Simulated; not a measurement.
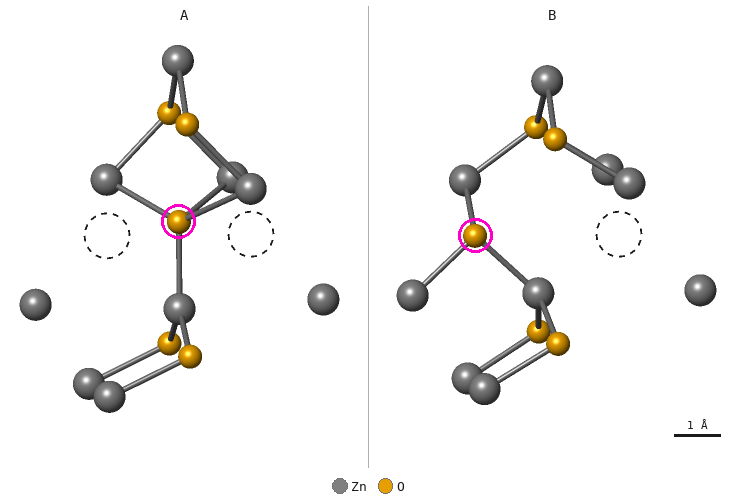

A vacancy jump of oxygen in ZnO (F-43m phase), in a cell of charge +2 (on a uniform background) with 15 atoms, whose images lie 6.4 Å apart. One frame is the relaxed vacancy; in the other the neighbouring O atom (ringed) was set half-way along its jump of 3.22 Å and all atoms were relaxed in the symmetry of that start. Dashed circles mark empty sites. Style: ball-and-stick. Shown: the slice 3.8 Å thick through the jump, out to 4.0 Å from its middle, across the jump.

The calculation used DFT PBEsol, scalar-relativistic, plane waves, PAW. (plane-wave cutoff 420 eV; k-point mesh 4 × 4 × 4; occupations gaussian; smearing width 0.05 eV; no spin polarisation; atoms relaxed in a fixed cell; force threshold 0.02 eV/Å).

What does the half-way point cost?

Frame A is the half-way start after relaxation. It lies 0.76 eV above the relaxed vacancy. The atom stays half-way, bowed 0.30 Å off the straight line. The symmetry of the start was kept and can hold it there, so for a path with one hump at the middle this is the barrier or an upper bound to it. There it has 5 Zn as nearest neighbours, the closest at 1.93 Å. Both cells are metallic on the mesh.

Limits of the set-up: the periodic images lie only 6.4 Å apart, so the values are limited by the cell's size; the cell is charged, on a uniform background, and energies carry no finite-size correction.

Of two of the runs behind this (PBEsol relaxation; inputs of 15 atoms), the shorter took 27 s of wall time and the longer 81 s, on 4 threads (processor not recorded). Launch command: `dft run input.yaml --threads 4 --pin off --max-ram 9216MiB --backend cpu --events-out ev --progress --plain --runs-dir out`. The program was a development build.
